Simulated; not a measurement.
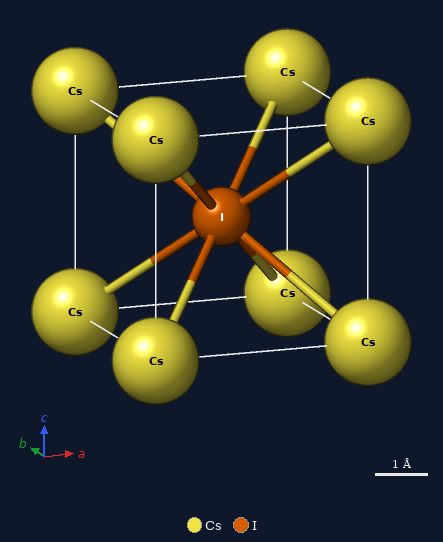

Figure 1. The structure (ball-and-stick view of the cell of the calculation, seen slightly off an axis). An atom can appear more than once, as a periodic image. Near neighbours in the periodic cell (some may lie outside the picture): Cs has 8 I at 3.81 Å; I has 8 Cs at 3.81 Å.

## CsI: single-point calculation

The run: single-point calculation of CsI (Pm-3m, 2 atoms in the cell). Method and program: DFT, LDA, PAW with the program's default frozen-core files, scalar-relativistic; levels at fixed fractional wave vectors of a strained or displaced cell, no spin polarisation.

The structure derives from an entry of the Crystallography Open Database. It belongs to a series of runs on one base structure; here: unstrained, PAW files.

Input file:
```yaml
crystal:
  lattice:
    - [4.40170603104, 0.0, 0.0]
    - [0.0, 4.40170603104, 0.0]
    - [0.0, 0.0, 4.40170603104]
  atoms:
    - { symbol: Cs, position: [0.0, 0.0, 0.0] }
    - { symbol: I, position: [0.5, 0.5, 0.5] }
kpoints:
  mp_grid: { grid: [6, 6, 6] }
scf:
  occupations: { method: fixed }
  convergence: { dr2_threshold: 1.0e-10 }
hamiltonian:
  xc: lda
  pseudopotentials: { kind: paw }
output:
  forces: true
  stress: true
  eigenstates:
    kpoints:
      - [0.0, 0.0, 0.0]
      - [0.0, 0.5, 0.5]
      - [0.5, 0.0, 0.5]
      - [0.5, 0.5, 0.0]
      - [-0.5, -0.5, -0.5]
      - [0.0, -0.5, 0.0]
      - [0.0, 0.0, -0.5]
      - [-0.5, 0.0, 0.0]
  eigenvalues: true
```

Command:
```bash
dft run input.yaml --threads 1 --pin off --max-ram 3072MiB --backend cpu --events-out ev --progress --plain --runs-dir out
```

Output:
```
Engine: dft, aarch64-unknown-linux-gnu
Pseudopotentials: kind: paw
Pseudopotential: Cs, paw, valence charge 9, recommended cutoff 420 eV (normal), Cs.paw
Pseudopotential: I, paw, valence charge 17, recommended cutoff 420 eV (normal), I.paw
Functional definition: SPW92
  exchange = slater_x
  correlation = pw_c
Crystal: 2 atoms, lattice volume = 85.283 Å³
Basis set: ecut = 420 eV, 1743 PW (Γ)
Bands: 17, of which v1, the nominal top of the filled ones, is band 13 counted from 1 (12 counted from 0)
Symmetry: 48 space group operations
Space group: Pm-3m (ITA 221), of the structure as read, at distance tolerance 4.4e-5 Å
k-points: 20 of 216
Non-local potential: Cs, projectors of the file, l = 0: 3, l = 1: 2, l = 2: 2, l = 3: 2
Non-local potential: I, projectors of the file, l = 0: 2, l = 1: 2, l = 2: 2, l = 3: 2
PAW form: soft (Blöchl's): semilocal exchange-correlation on the pseudo side does not see the compensation charge
PAW frozen core: Cs, regenerated for the run's functional, and the local potential with it (the file was generated under x = pbe(κ = 0.804, μ = 0.2195149727645171), c = pbe(β = 0.06672455060314922))
PAW frozen core: I, regenerated for the run's functional, and the local potential with it (the file was generated under x = pbe(κ = 0.804, μ = 0.2195149727645171), c = pbe(β = 0.06672455060314922))
PAW one-centre angular grid: Cs, 194 points (default); XC on 64 Gauss nodes
PAW one-centre angular grid: I, 590 points (default); XC on 64 Gauss nodes
Initial density: superposition of atomic densities (neutral atoms: chi_scale 0, normalization atom), corrected by the library's trained network
Initial wavefunctions: pseudopotential atomic-orbital guess
Functional: x = slater, c = lda
SCF iter   1: F=—  HF=-12863.905491 eV  |F-HF|=—  |Δ(HF+E_count)|=         —  Δρ=3.75e-3  dr2=5.97e-3  ethr=1.77e-3  ⟨swp⟩=5.4  Hψ=1599  notcnv=0  defer=36
preconditioner: auto → Resta (q_TF=auto, 2.238 Å⁻¹)  ε∞=2.9  [insulator: Δε(μ)=3.777 eV  Ē_g=10.866 eV  n_scr=18 (ndim 8)  ℏωp=15.0 eV  f_vac=0.001  ε∞_Penn≈2.9]
SCF iter   2: F=—  HF=-12863.904410 eV  |F-HF|=—  |Δ(HF+E_count)|=   1.08e-3  Δρ=2.04e-3  dr2=1.97e-3  ethr=2.30e-5  ⟨swp⟩=2.4  Hψ=670  notcnv=0  defer=37
SCF iter   3: F=—  HF=-12863.904414 eV  |F-HF|=—  |Δ(HF+E_count)|=   4.52e-6  Δρ=2.14e-4  dr2=4.03e-5  ethr=7.57e-6  ⟨swp⟩=3.0  Hψ=611  notcnv=0  defer=38
SCF iter   4: F=—  HF=-12863.904418 eV  |F-HF|=—  |Δ(HF+E_count)|=   4.10e-6  Δρ=1.00e-4  dr2=1.52e-5  ethr=1.55e-7  ⟨swp⟩=2.0  Hψ=602  notcnv=0  defer=36
SCF iter   5: F=—  HF=-12863.904411 eV  |F-HF|=—  |Δ(HF+E_count)|=   7.44e-6  Δρ=2.36e-5  dr2=7.22e-7  ethr=5.86e-8  ⟨swp⟩=2.0  Hψ=600  notcnv=0  defer=34
SCF iter   6: F=—  HF=-12863.904408 eV  |F-HF|=—  |Δ(HF+E_count)|=   2.84e-6  Δρ=8.06e-6  dr2=9.46e-8  ethr=2.78e-9  ⟨swp⟩=2.4  Hψ=613  notcnv=0  defer=33
SCF iter   7: F=—  HF=-12863.904408 eV  |F-HF|=—  |Δ(HF+E_count)|=   4.39e-8  Δρ=2.02e-6  dr2=4.49e-9  ethr=3.64e-10  ⟨swp⟩=2.0  Hψ=600  notcnv=0  defer=32
SCF iter   8: F=-12863.904408 eV  HF=-12863.904408 eV  |F-HF|=4.37e-11  |Δ(HF+E_count)|=   2.57e-9  Δρ=1.76e-7  dr2=3.22e-11  ethr=1.00e-12  ⟨swp⟩=8.2  Hψ=2263  notcnv=0
SCF 1 converged in 8 iterations: F = -12863.904408 eV  dr2 = 3.22e-11
  greatest PAW one-centre occupation: 1.000 electrons in one spin orbital (limit 2), on the I atom at site 1 (counted from 0), in its partial waves of l = 2
```

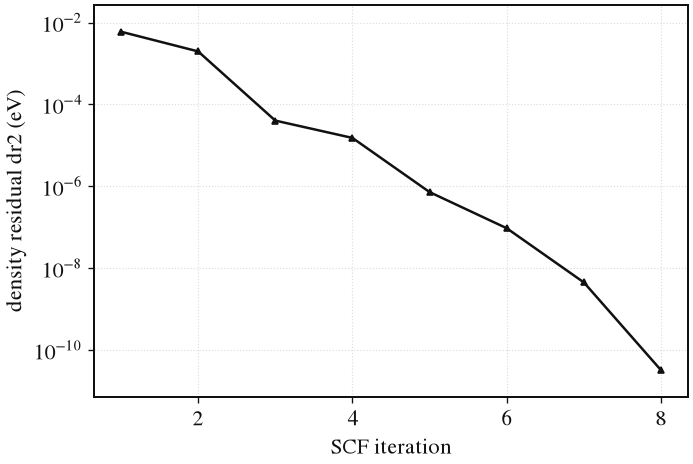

Figure 2. Convergence of the self-consistent field: density residual dr2 against the SCF iteration. The residual falls at every step.

```
NSCF: frozen V_eff on 8 k-points
SCF converged after 8 iterations
Free energy (F): -12863.904408 eV
Harris-Foulkes:  -12863.904408 eV  (|F-HF|=4.37e-11)
Internal energy: -12863.904408 eV  (E = F + TS)
E sigma→0 (E₀):  -12863.904408 eV
Fermi energy:    4.770739 eV
--- Per-component energies (eV) ---
  E_band       = -414.683301
  E_kinetic    = 333.834897
  E_local      = -2330.628918  (includes V_loc(G=0)·N_el)
  E_nonlocal   = -52.571225
  E_hartree    = 1167.821728
  E_xc         = -301.352819
  E_vxc        = -256.925105  (∫ρ·V_xc dr)
  E_paw        = -9563.527643  (= ΣΔE_a)
  E_vpaw       = -444.036129  (= ΣTr[D̂ρ^β])
  E_aug_tail   = 0.000061  (compensation charges beyond the density's cutoff)
  E_ewald      = -2118.532260
  E_core_change = 1.051771  (= ΣΔE_core)
  E_smearing   = -0.000000  (= −TS)
  E_closure    = 0.000000  (closes the sum)
  Σ components = -12863.904408   (vs F -12863.904408, Δ=0.00e0)
--- Forces (eV/Å), atoms counted from 1 ---
  atom   1  Cs    -0.00000000    -0.00000000    -0.00000000
  atom   2  I      0.00000000     0.00000000    -0.00000000
  max |Σ_I F_I| component: 1.63e-29 eV/Å
--- Stress (GPa, compression-positive) ---
       -0.004156       0.000000       0.000000
       -0.000000      -0.004156       0.000000
        0.000000       0.000000      -0.004156
  P = ⅓ Tr σ = -0.0042 GPa (-0.042 kbar)
--- Band table (eV; the first three rows and the last of 20) ---
  k-point 0: bands = ["-38.1749", "-38.1749", "-38.1749", "-38.1729", "-38.1729", "-15.5133", "-6.1694", "-2.1267", "-2.1267", "-2.1267", "4.7135", "4.7135", "4.7135", "8.5755", "8.5755", "8.7101", "12.7348"]
  k-point 1: bands = ["-38.1749", "-38.1749", "-38.1749", "-38.1729", "-38.1728", "-15.5028", "-6.1790", "-2.1784", "-2.1012", "-2.1012", "4.1094", "4.6517", "4.6517", "8.7554", "9.1702", "9.5215", "12.6103"]
  k-point 2: bands = ["-38.1749", "-38.1749", "-38.1749", "-38.1729", "-38.1726", "-15.4816", "-6.2029", "-2.2571", "-2.0489", "-2.0489", "3.2329", "4.5239", "4.5239", "9.2565", "10.5480", "11.0095", "12.0917"]
  k-point 19: bands = ["-38.1750", "-38.1750", "-38.1750", "-38.1723", "-38.1723", "-15.4003", "-5.8039", "-2.4818", "-2.4818", "-2.4818", "3.1357", "3.1357", "3.1357", "12.1454", "12.1454", "12.1454", "13.0800"]
```

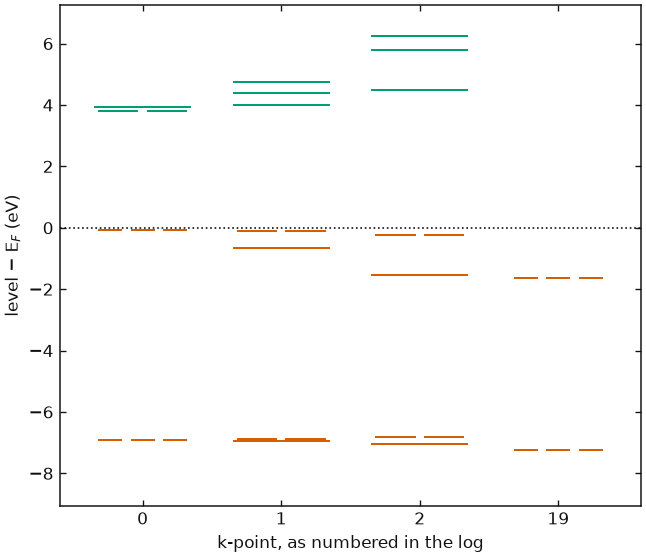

Figure 3. Kohn–Sham levels near the Fermi level (dotted) at the few k-points that the log prints; levels within 0.02 eV of each other stand side by side. Among these points the highest filled and lowest empty levels are 3.86 eV apart; the gap on the full mesh, 3.80 eV, has an edge at a point that isn't printed.

Key numbers:

```json
{"quantity": "outcome", "value": "converged"}
{"quantity": "space group (tolerance 0.01 Å)", "value": "Pm-3m (221)"}
{"quantity": "electrons treated", "value": "26"}
{"quantity": "free energy", "value": "−12863.9044 eV"}
{"quantity": "Fermi energy", "value": "4.771 eV"}
{"quantity": "gap on the k-point mesh", "value": "3.80 eV"}
{"quantity": "pressure", "value": "0.00 GPa"}
{"quantity": "largest force (length of the vector)", "value": "under 0.001 eV/Å"}
{"quantity": "hardware", "value": "1 thread of Arm Neoverse V2, 24 GiB of memory available, shared host"}
{"quantity": "wall time", "value": "2.9 s"}
{"quantity": "peak memory", "value": "0.32 GiB"}
```
